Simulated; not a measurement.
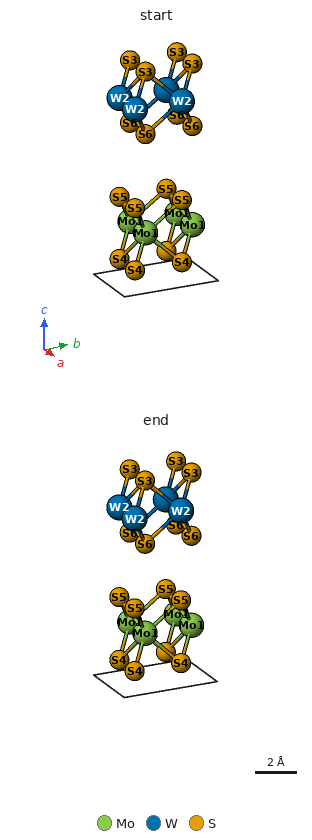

The structure of crystalline MoWS4 (set up in P3m1) before (top) and after (bottom) a relaxation, at one scale.

The picture is a ball-and-stick view of the 2 × 2 repeat of the cell, outlined in the plane, without the vacuum, seen slightly off an axis.

All numbers below come from an electronic-structure code, DFT PBE+D3(BJ), scalar-relativistic, plane waves, PAW. Set-up: plane-wave cutoff 420 eV; k-point mesh 12 × 12 × 1; occupations gaussian; smearing width 0.02 eV; no spin polarisation; cell and atoms relaxed; force threshold 0.02 eV/Å; at most 70 steps.

Question: Describe what moved and what it gained.

Answer: The largest moves relative to the cell and the layer's centre, 0.23 Å, are those of S5 and S6. S6 goes along the normal (−c). Largest moves by element: S 0.23 Å, W 0.22 Å, Mo 0.22 Å. In the plane the drawn cell goes a 6.370 → 6.311 Å (−0.9 %), b 6.370 → 6.311 Å (−0.9 %). Near-neighbour distances that change, for instance: W2–W2 3.185 → 3.155 Å. The space group stays P3m1 (No. 156). The energy falls by 52.0 meV per cell of the calculation in 3 accepted moves (5 points after the start). Largest force component: 0.22 eV/Å at the start, 0.0077 eV/Å at the end. The line search rejected the trial step at point 3 of the run, counted from 0. The SCF was repeated once at an unchanged geometry on a basis and grid sized afresh for the cell, which shifted the energy by 0.5 meV per cell of the calculation at most. Cost: 52 s on 4 threads of Intel(R) Xeon(R) Processor @ 2.50GHz (Skylake/Cascade Lake) (shared host), peak memory 0.59 GiB.
